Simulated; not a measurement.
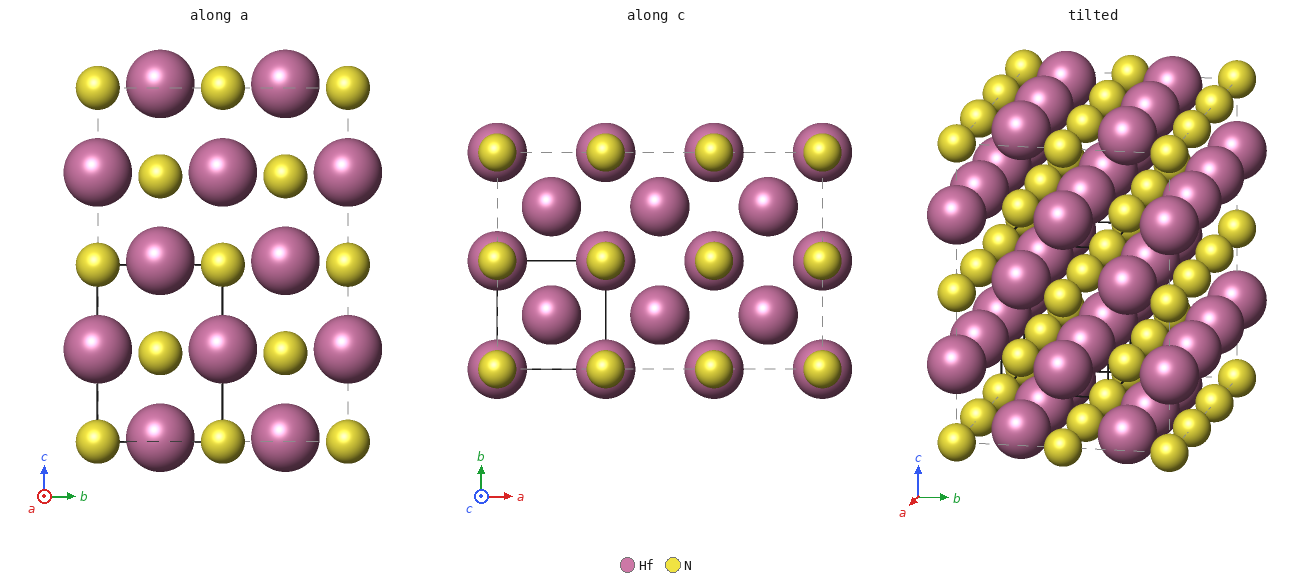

The figure gives a spheres-only picture of the atoms, viewed along the a axis, along the c axis and slightly off an axis. Shown are 3×2×2 repeats of the conventional unit cell, one of them outlined in solid lines. Cell: a = 3.195 Å, b = 3.195 Å, c = 4.518 Å, α = 90.00°, β = 90.00°, γ = 90.00°.

Summary of the structure:

- Composition: HfN.
- Symmetry: I4mm (No. 107), body-centred tetragonal lattice.
- Cell content: 2 Hf, 2 N, that is 2 formula units.

The structure comes from a structure as deposited in the Crystallography Open Database. The cell was then strained or its atoms displaced on purpose. It was run through an electronic-structure code as a DFT input.

At this level of theory the cell isn't at rest (force components up to 1.2 eV/Å), so its distances can differ from those at equilibrium, the more so the softer the solid.

Run time: the PBEsol single point behind this (2 atoms in its input) took 16 s on one thread of Intel Xeon 6975P-C (Granite Rapids), with a peak memory of 0.54 GiB. The host was shared, and the program was a development build.
